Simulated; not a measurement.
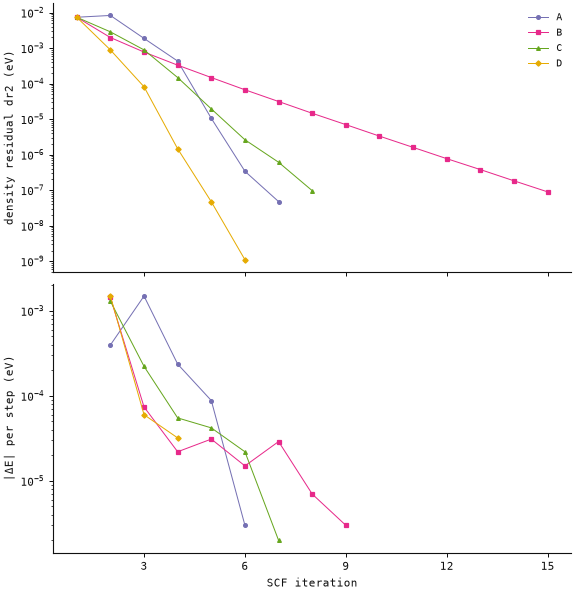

Convergence of one system under several settings.
System: C (R-3m, 10 atoms in the cell).
Method: DFT, PBE, PAW, plane waves, scalar-relativistic; cutoff 420 eV, 4×4×4 k-mesh, Fermi–Dirac smearing of 0.1 eV.
All start from atomic densities corrected by a trained network.

A: Broyden, beta 0.7, preconditioner ldos
B: linear mixing, beta 0.3, no preconditioner
C: Anderson, beta 0.2, history 4, no preconditioner
D: default SCF settings

How did each run end?

Run D converged in 6 iterations. Run A converged in 7 iterations. Run C converged in 8 iterations. Run B converged in 15 iterations.

The converged runs agree in energy within 1 meV per atom.

Time and hardware: 4 timed runs behind this (inputs of 10 atoms) took 0.65 to 0.91 s of wall time each, on 2 threads of Arm Neoverse V2. The hosts were shared, and the program was a development build.
